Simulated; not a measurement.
# Gd: what the fields show

```cif
data_structure
_symmetry_space_group_name_H-M 'P 1'
_symmetry_Int_Tables_number 1
_cell_length_a 3.6569
_cell_length_b 3.6569
_cell_length_c 17.9151
_cell_angle_alpha 90.000
_cell_angle_beta 90.000
_cell_angle_gamma 120.000
_cell_volume 207.48
loop_
_atom_site_label
_atom_site_type_symbol
_atom_site_fract_x
_atom_site_fract_y
_atom_site_fract_z
_atom_site_occupancy
Gd1 Gd 0.33333 0.66667 0.66667 1
Gd2 Gd 0.00000 0.00000 0.00000 1
Gd3 Gd 0.66667 0.33333 0.33333 1
Gd4 Gd 0.00000 0.00000 0.50000 1
Gd5 Gd 0.66667 0.33333 0.83333 1
Gd6 Gd 0.33333 0.66667 0.16667 1
```

Space group Fm-3m (the run itself found R-3m); a cell that goes back to a database of computed crystals (as listed there, or changed since), not necessarily the ambient phase; spin-polarised.

Theory: DFT, PBE, PAW with the program's default frozen-core files, scalar-relativistic.

The density is the valence pseudo-density of a PAW calculation; it isn't the true density close to the nuclei.

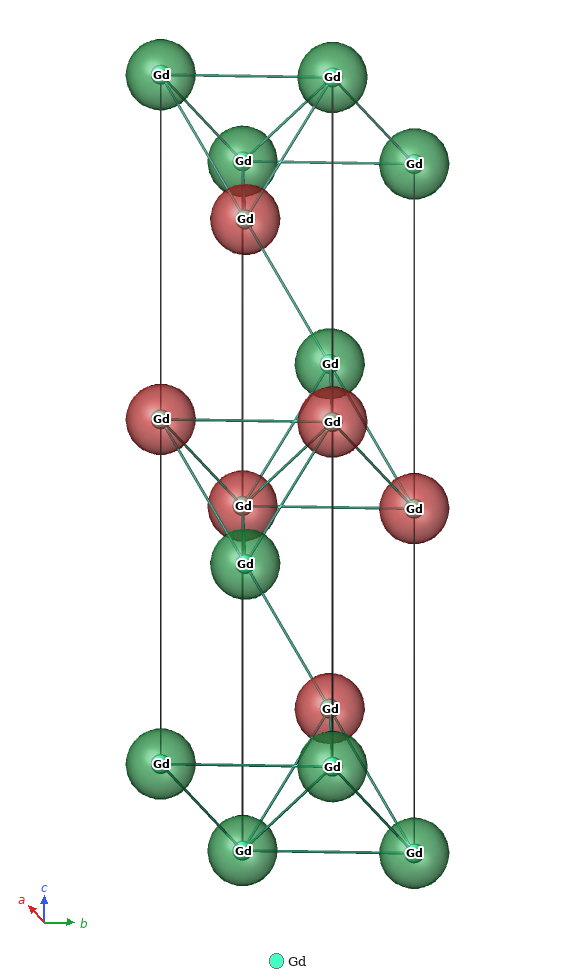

Figure 1. Isosurfaces of the magnetisation density (up minus down) at +0.8 (green) and −0.8 e/Å³ (red), seen at an oblique angle. Sticks mark near contacts.

Describe the spin distribution.

The largest spin moments sit on Gd: +7.2 μB (×3) and −7.2 μB (×3) in one cell of 6 atoms: antiferromagnetic in this solution, which needn't be the ground state, with some nearest magnetic neighbours parallel and some opposed. The cell of the calculation (2 atoms) carries 0.0 μB of net spin moment.

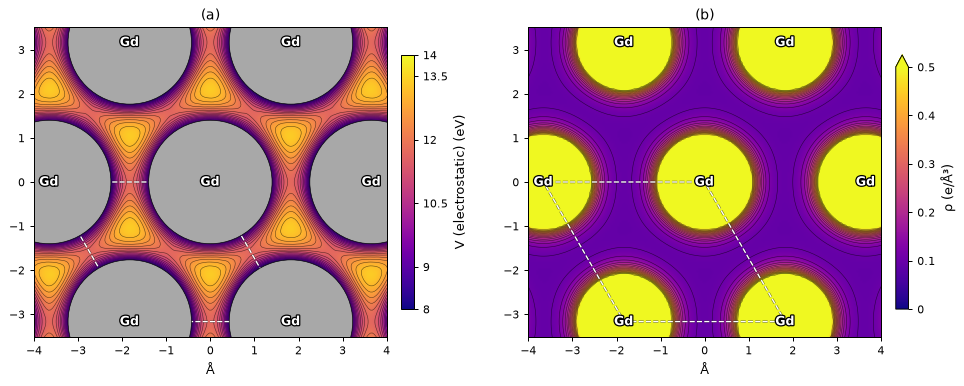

Figure 2. (a) electrostatic potential (local pseudopotential plus Hartree) felt by an electron; (b) valence pseudo-density on the (001) plane of the cell of the magnetic structure. Grey discs cover the atomic cores in the potential map.

What does the map show?

The plane passes through Gd nuclei. Gd–Gd (3.66 Å): ρ at the midpoint is about 0.09 e/Å³. Between the atoms the lowest density in this plane is 0.09 e/Å³. Outside the cores the potential energy rises away from the atoms and is highest about 2.1 Å from the nearest atoms; its zero is arbitrary.

Does the calculation give a band gap?

It is metallic or semimetallic at this level of theory: no gap opens.

Time and hardware: the run behind this (2 atoms in its input) took 27 s of wall time on 2 threads of Arm Neoverse V1, with a peak memory of 0.53 GiB. The command was `dft run input.yaml --threads 2 --pin off --max-ram 6144MiB --backend cpu --events-out ev --progress --plain --runs-dir out`. The host was shared, so the time is rough. The program was a development build.
